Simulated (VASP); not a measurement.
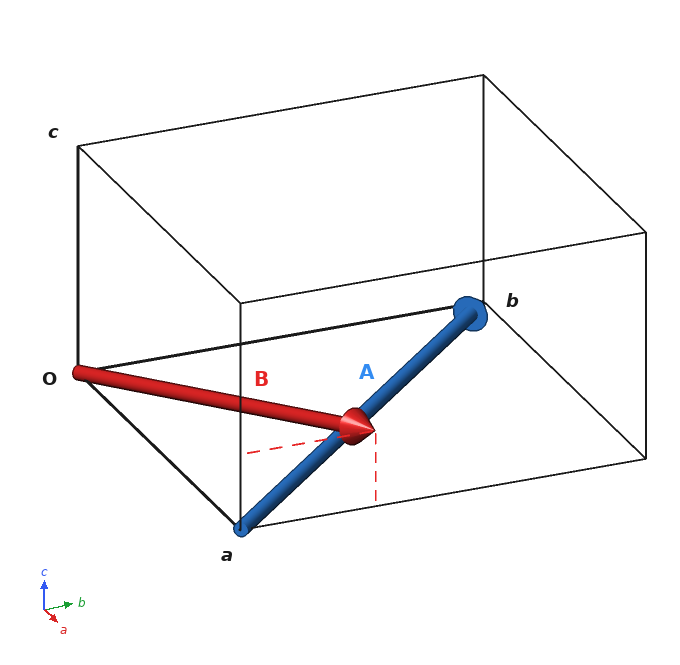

For GaAs, a cell listed in the Materials Project, as set up for an electronic-structure calculation: each arrow starts at a corner of the unit cell and ends on its surface; where a tip isn't a corner, dashed lines run from it parallel to the axes. Geometry calculated from the standardised cell; symmetry tolerance 0.002 Å.

a = 4.956 Å, b = 5.263 Å, c = 2.970 Å, α = 90.00°, β = 90.00°, γ = 90.00°.

Question: Give [uvw] of each arrow.

Answer: Arrow A runs from (1, 0, 0) to (0, 1, 0), so [−1 1 0]; Arrow B runs from (0, 0, 0) to (1, 1/3, 1/3), so [3 1 1].

Question: How long is the vector ua + vb + wc in each case, and what angles do the directions make?

Answer: A 7.230 Å; B 16.050 Å. A–B: 113.3°.

The PBE single point behind this (2 atoms in its input) took 91 s of wall time on one MPI rank of Intel Xeon Platinum 8488C (Sapphire Rapids). The command was `mpirun -np 1 vasp_std > vasp.out`. The host was shared with other jobs, which can slow a run.
